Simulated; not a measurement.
Consider BeSe.

Input

```
crystal:
  lattice:
    - [0.0, 2.5810355899, 2.4888926193]
    - [2.5810355899, 0.0, 2.4888926193]
    - [2.5810355899, 2.5810355899, 0.0]
  atoms:
    - { symbol: Be, position: [0.0, 0.0, 0.0] }
    - { symbol: Se, position: [0.25, 0.25, 0.25] }
kpoints:
  mp_grid: { grid: [8, 8, 8] }
  band_path:
    path:
      - [0.0, 0.0, 0.0]
      - [-0.5, -0.5, 0.0]
      - [-0.375, -0.375, 0.25]
      - [-0.375, 0.0, 0.375]
      - [0.0, 0.0, 0.5]
      - [-0.5, -0.25, 0.25]
    npoints: 1
hamiltonian:
  xc: pbe
scf:
  occupations: { method: fermi_dirac, width: 0.02 }
  n_extra_bands: 4
output:
  forces: true
  stress: true
  eigenvalues: true
  write_density: true
  write_potential: true
  elf: true
  volumetric_format: npy
```

Command:

```sh
dft run input.yaml --threads 4 --pin off --max-ram 4608MiB --backend cpu --events-out ev --progress --plain --runs-dir out
```

Below, planes, directions and counts refer to the conventional cell (a = 3.65 Å, b = 3.65 Å, c = 4.98 Å, α = 90.00°, β = 90.00°, γ = 90.00°).

Space group I-4m2; started from the measured structure prototype, which need not be the ambient phase; changed on purpose from its base cell (uniaxial z strain -3.6%); computed pressure about 4 GPa in this cell.

All numbers below come from an electronic-structure code, DFT, PBE, plane waves, PAW.

Question: What will maps of the valence pseudo-density and electron localisation function show?

Answer: Be–Se (2.21 Å): ρ at the midpoint is about 0.62 e/Å³; the ELF peaks at about 0.90 between the atoms: a polar covalent bond.

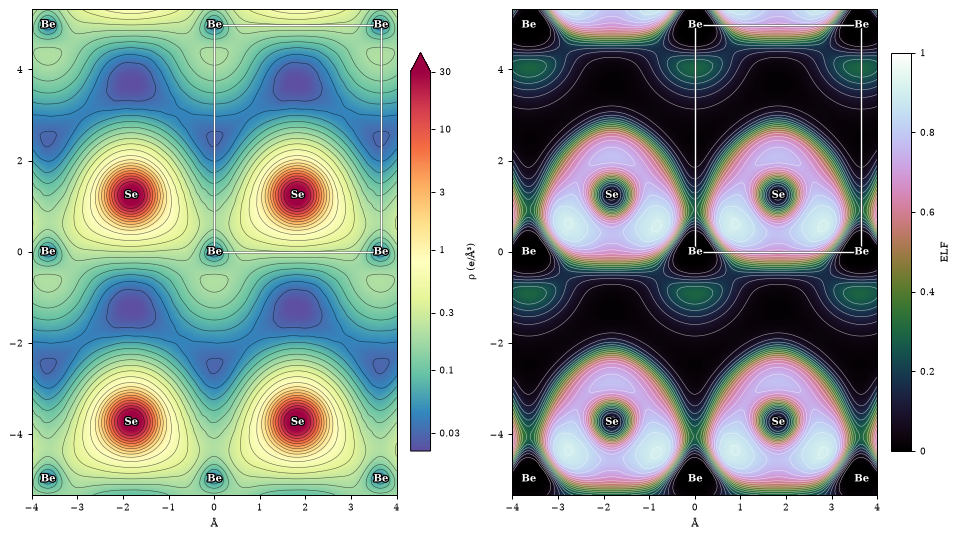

Computed valence pseudo-density and electron localisation function on the (100) plane of the conventional cell, in this order. 

Core electrons are frozen (PAW), and the valence fields are smoothed inside the atomic spheres.

Cost: the PBE single point behind this (2 atoms in its input) took 0.97 s of wall time on 4 threads of Arm Neoverse V2, with a peak memory of 0.32 GiB. The host was shared with other jobs. The program was a development build.
